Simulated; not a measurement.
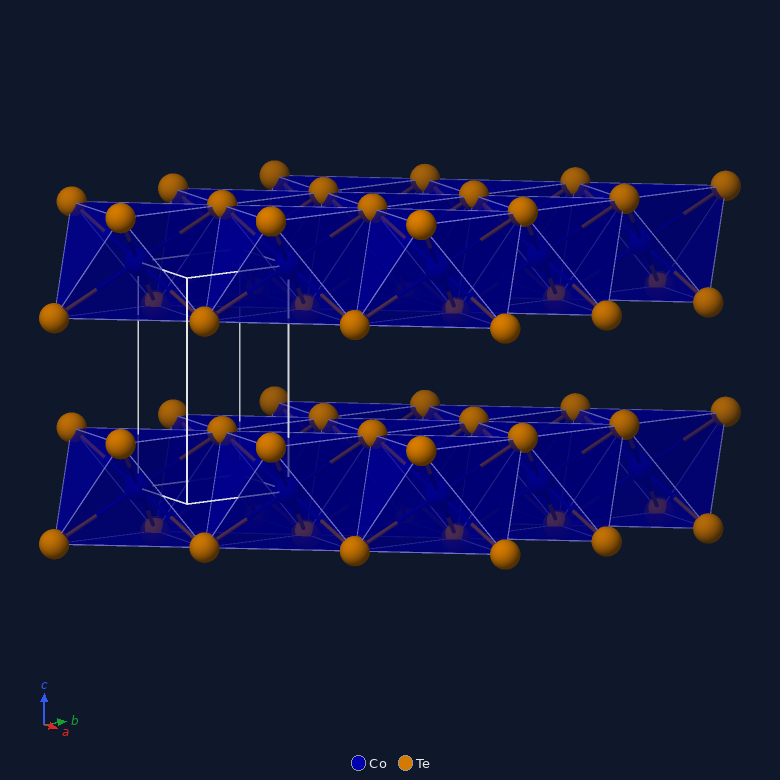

Polyhedra are drawn about Co (bonds: Co–Te below 2.9 Å); other atoms are plain spheres.

CoTe2 (space group P-3m1, No. 164). Coordinates: coordinates from a relaxation with the program, DFT PBE, scalar-relativistic, plane waves, PAW.

Sharing among the drawn polyhedra:

| site | polyhedron | corner-sharing neighbours | edge-sharing | face-sharing | bond (Å) |
| --- | --- | --- | --- | --- | --- |
| Co | CoTe6 octahedron | 0 | 6 | 0 | 2.55 |

They form layers of edge-sharing octahedra parallel to (001).

A run of the PBE cell relaxation behind this (3 atoms in its input) took 1.9 min (wall time) on one thread (processor not recorded). The program was a development build.
